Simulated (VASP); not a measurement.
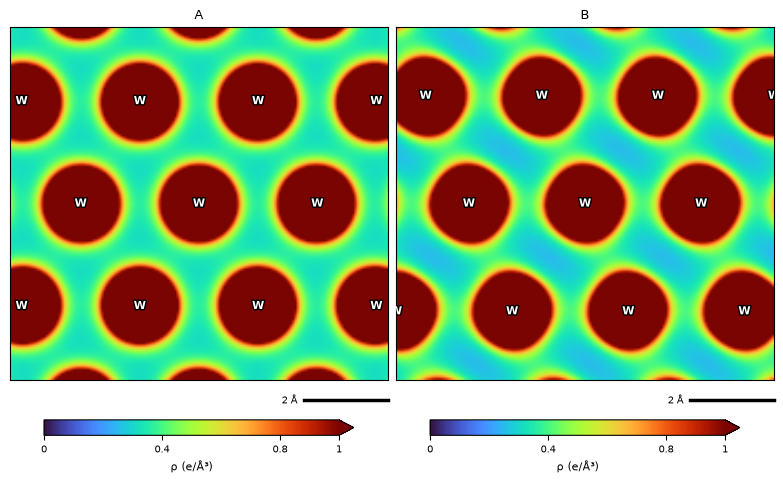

W. The valence charge density (pseudo) of two cells that differ in size and shape, on the (001) plane of each (indices in the axes of the calculation cell), at one length scale and on one colour scale: B has 17.7 Å³ an atom and A 15.9.

These are results of VASP 6.6.1, Kohn-Sham DFT of a periodic cell, PBE, VASP PAW PBE potentials, recommended, not measurements.

In a PAW calculation such maps are meaningful between the atoms, not at the nuclei.

The larger cell:

```yaml
crystal:
  lattice:
    - [0.24360, 1.95355, 1.95355]
    - [2.19715, 0.00000, 2.19715]
    - [2.19715, 2.19715, 0.00000]
  atoms:
    - { symbol: W, position: [0.00000, 0.00000, 0.00000] }
```

The smaller cell: a = 2.824 Å, b = 2.824 Å, c = 2.824 Å, α = 60.00°, β = 60.00°, γ = 60.00°.

What changes from the larger cell to the smaller?

Answer. From the larger cell to the smaller, the shortest W–W contact goes from 2.77 to 2.82 Å, and the density at its midpoint from 0.4 to 0.37 e/Å³; the pressure goes from −14 to 10 GPa.

Timing: of two timed runs behind this (PBE single point), the shorter needed 18 s of wall time and the longer 42 s, on one MPI rank of Intel Xeon 6975P-C (Granite Rapids). Launch command: `mpirun -np 1 vasp_std > vasp.out`. The hosts were shared with other jobs, which can slow a run.
